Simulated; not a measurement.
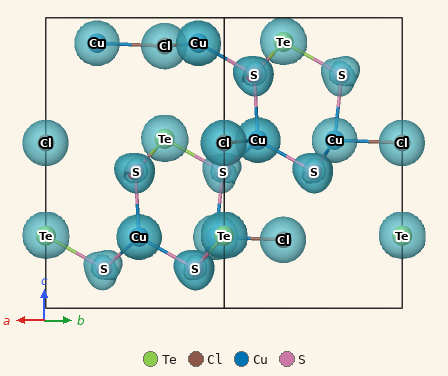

The picture shows: Cu₃TeS₃Cl. Isosurface of the valence charge density (pseudo) at 1 e/Å³ (cyan), seen along [110]. Sticks mark near contacts.

Space group R3m; not relaxed (largest force 0.6 eV/Å); computed without spin polarisation.

Method: DFT, PAW plane waves, PBE.

**How is the density connected at this value?**

At this value the density breaks into separate islands; it holds about 65 % of the electrons treated as valence (semicore included). It bridges none of the near contacts. It is pinched off along the shortest Cu–S (2.31 Å), Te–S (2.39 Å), Cu–Cl (2.42 Å) and Cu–S (2.35 Å) contacts. On the grid the lowest density along these lines, outside the cores, is 0.49 e/Å³ (Cu–S, 2.31 Å), 0.68 e/Å³ (Te–S, 2.39 Å), 0.36 e/Å³ (Cu–Cl, 2.42 Å) and 0.45 e/Å³ (Cu–S, 2.35 Å).

Run time: the run behind this (8 atoms in its input) took 2.5 min of wall time on one thread (processor not recorded). The program was a development build.
